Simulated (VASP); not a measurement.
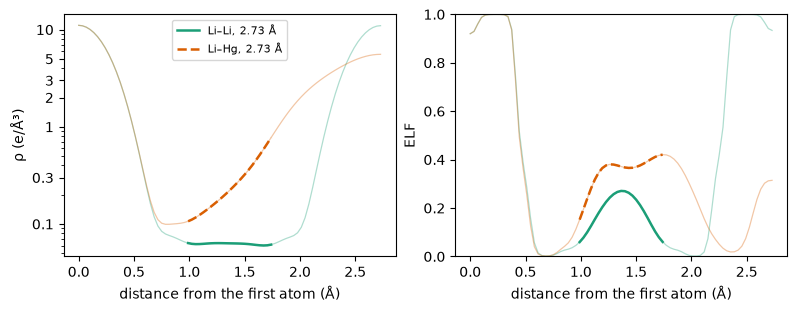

Figure. Li3Hg. Valence pseudo-density and ELF along straight lines between neighbouring atoms. Thin, pale parts lie inside the atomic spheres.

Space group Fm-3m; changed on purpose from its base cell (strained and moved within the space group); computed pressure about 4 GPa in this cell.

Computed with Kohn-Sham DFT of a periodic cell, PBE, VASP PAW PBE potentials, recommended (VASP 6.6.1).

In a PAW calculation such maps are meaningful between the atoms, not at the nuclei.

Q: Compare the contacts.

A: Li–Li (2.73 Å): the density is about 0.06 e/Å³ at the midpoint; the ELF is about 0.25 at the midpoint: no localised pair shows between them.
Li–Hg (2.73 Å): ρ at the midpoint is about 0.22 e/Å³; the ELF is about 0.35 at the midpoint.

Cost: the PBE single point behind this (4 atoms in its input) took 3.1 min of wall time on one MPI rank of AMD EPYC 7R43 (Zen 3). Command: `mpirun -np 1 vasp_std > vasp.out`. The host was shared with other jobs.
